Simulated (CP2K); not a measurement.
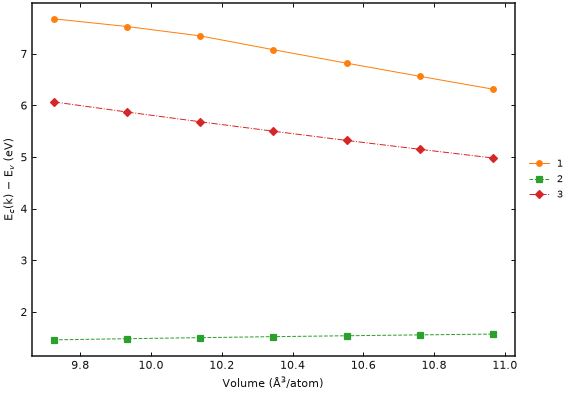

Lowest conduction level at each named k point, counted from the valence-band top at Γ. The curves are numbered.

System: zincblende SiC, space group F-43m (No. 216), 2 atoms in the primitive cell. The cell is scaled uniformly. Method: LDA, GTH_POTENTIALS Si GTH-PADE-q4, C GTH-PADE-q4; TZVP-MOLOPT-PBE-GTH basis, no spin polarisation, no spin-orbit coupling, 10×10×10 k mesh, Fermi-Dirac smearing of 0.05 eV (CP2K 2026.2).

### Which curve belongs to which k point: L, X and Γ?

1 is Γ; 2 is X; 3 is L. X rises by 0.11 eV, L falls by 1.09 eV and Γ falls by 1.37 eV.

### Which of these conduction levels is lowest, and does that change?

The lowest is the one at X, over the whole range, so among these points the gap stays indirect.

The basis of atomic orbitals isn't converged, which shifts gaps and empty levels. LDA, GGA and most meta-GGA functionals understate gaps.

Time and hardware: 7 timed runs behind this (LDA single point; inputs of 2 atoms) took 19 to 27 s of wall time each (median 21 s), on 2 threads of AMD EPYC 9R45 (Zen 5). Launch command: `OMP_NUM_THREADS=2 cp2k.psmp -i sic_eos.inp -o sic_eos.out`. The hosts were shared, so the times are rough.
